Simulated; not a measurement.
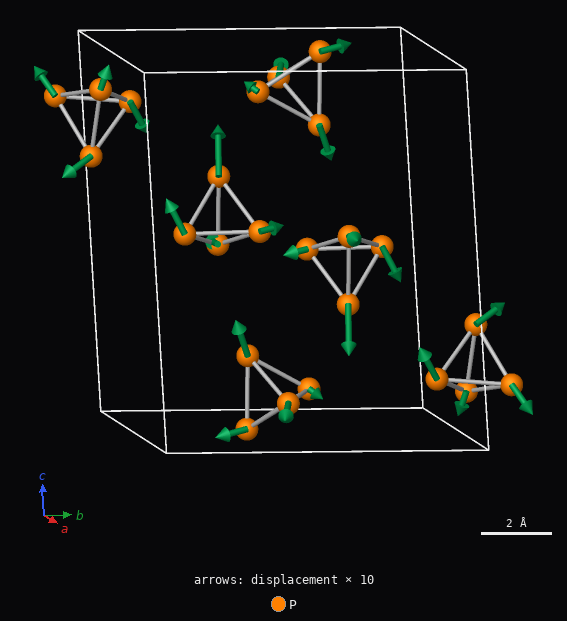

A relaxation of crystalline P (set up in P-1) (coarse preliminary run). The starting structure is drawn; green arrows show the displacements (the part carried along by the change of the cell is left out), 10 times their true length.

Style: ball-and-stick. Shown: the cell of the calculation, slightly off an axis.

These are results of an electronic-structure code, DFT PBE+D3(BJ), scalar-relativistic, plane waves, PAW, not measurements.

Input file:
```yaml
crystal:
  lattice:
    - [5.503, 0.0, 0.0]
    - [-1.9932656975, 10.7000881363, 0.0]
    - [-1.8812344655, -1.265791174, 10.7880993283]
  atoms:
    - { symbol: P, position: [0.07419, 0.00247, 0.67802] }
    - { symbol: P, position: [0.92581, 0.99753, 0.32198] }
    - { symbol: P, position: [0.59157, 0.17722, 0.52922] }
    - { symbol: P, position: [0.40843, 0.82278, 0.47078] }
    - { symbol: P, position: [0.16263, 0.05123, 0.18938] }
    - { symbol: P, position: [0.83737, 0.94877, 0.81062] }
    - { symbol: P, position: [0.77774, 0.3736, 0.55505] }
    - { symbol: P, position: [0.22226, 0.6264, 0.44495] }
    - { symbol: P, position: [0.68802, 0.3149, 0.02641] }
    - { symbol: P, position: [0.31198, 0.6851, 0.97359] }
    - { symbol: P, position: [0.24034, 0.01126, 0.87186] }
    - { symbol: P, position: [0.75966, 0.98874, 0.12814] }
    - { symbol: P, position: [0.515, 0.30808, 0.67157] }
    - { symbol: P, position: [0.485, 0.69192, 0.32843] }
    - { symbol: P, position: [0.37833, 0.31956, 0.4775] }
    - { symbol: P, position: [0.62167, 0.68044, 0.5225] }
    - { symbol: P, position: [0.06563, 0.37416, 0.13526] }
    - { symbol: P, position: [0.93437, 0.62584, 0.86474] }
    - { symbol: P, position: [0.01211, 0.14518, 0.81346] }
    - { symbol: P, position: [0.98789, 0.85482, 0.18654] }
    - { symbol: P, position: [0.79376, 0.49419, 0.14244] }
    - { symbol: P, position: [0.20624, 0.50581, 0.85756] }
    - { symbol: P, position: [0.75015, 0.31893, 0.22608] }
    - { symbol: P, position: [0.24985, 0.68107, 0.77392] }
basis:
  ecutwfc: 420
kpoints:
  mp_grid: { grid: [4, 2, 2] }
hamiltonian:
  xc: pbe
  dispersion: d3bj
scf:
  occupations: { method: gaussian, width: 0.1 }
output:
  forces: true
  stress: true
  eigenvalues: true
relax:
  adjacent_minimum: "off"
  f_tol: 0.05
  max_steps: 80
  cell: { stress_tol: 0.5 }
```

Launched with:
```bash
dft run input.yaml --threads 4 --pin off --max-ram 10240MiB --backend cpu --events-out ev --progress --plain --runs-dir out
```

What did the optimiser do to the structure, and how much energy did it gain?

Answer. The largest moves relative to the cell, 0.17 Å, are those of P13 and P14. P13 goes along [−3 1 3]. The volume changes by −11.1 %, with a 5.503 → 5.334 Å (−3.1 %), b 10.884 → 10.405 Å (−4.4 %), c 11.024 → 10.537 Å (−4.4 %), α 94.7° → 93.6°, β 99.8° → 99.1°, γ 100.6° → 100.8°. Some distances before and after: P10–P24 2.165 → 2.208 Å, P10–P18 2.169 → 2.208 Å, P1–P19 2.179 → 2.214 Å. The space group stays P-1 (No. 2). The energy falls by 0.569 eV per cell of the calculation in 3 accepted moves (5 points after the start). The largest force component goes from 1.2 to 0.046 eV/Å. The pressure goes from 2.11 to −0.06 GPa. The line search rejected the trial step at point 2 of the run, counted from 0. At 1 point the geometry stayed and the basis and grid were re-selected for the new cell (energy shift of 3.1 meV per cell of the calculation at most each time).

Run time: the PBE+D3(BJ) cell relaxation behind this (24 atoms in its input) took 2.6 min of wall time on 4 threads of Intel Xeon at 2.7 GHz, with a peak memory of 1.9 GiB. The host was shared, so the time is rough. The program was a development build.
